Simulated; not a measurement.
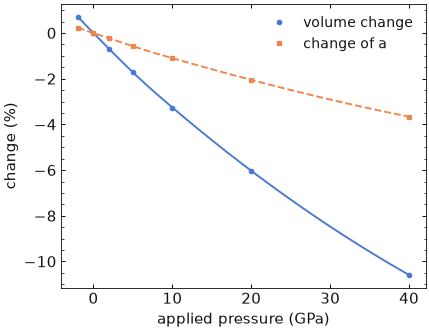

The plot gives the computed volume change and change of a against applied pressure for Mo, space group Im-3m (No. 229).

Structure:
```yaml
crystal:
  lattice:
    - [-1.56470, 1.56470, 1.56470]
    - [1.56470, -1.56470, 1.56470]
    - [1.56470, 1.56470, -1.56470]
  atoms:
    - { symbol: Mo, position: [0.00000, 0.00000, 0.00000] }
```

Computed with an electronic-structure code: volume, enthalpy and cell of a crystal along a series of hydrostatic pressures at zero temperature, keeping its symmetry; changes are against the given cell; the k mesh follows the cell and the gap; plane waves with PAW datasets, Γ-centred k mesh. Level: PBEsol, no spin polarisation.

| setting | value |
| --- | --- |
| wave cutoff | 420 eV |
| occupations | Gaussian |
| k mesh at zero pressure | 18×18×18 |
| smearing width at zero pressure | 0.1 eV |

The change of b equals the change of a; the change of c equals the change of a.

Read off the course of the volume change.

Answer. It falls from 0.72 % at applied pressure −2 GPa to −10.59 % at 40 GPa.

What does the change of a do across the range?

Answer. It falls from 0.24 % at applied pressure −2 GPa to −3.66 % at 40 GPa.

Run times: 7 timed runs behind this took 7.8 to 21 s of wall time each (median 17 s), on one thread of Arm Neoverse V2 or Intel Xeon at 2.5 GHz (Skylake/Cascade Lake). Among them: PBEsol cell relaxation, 7.8 s. The hosts were shared with other jobs. The program was a development build.
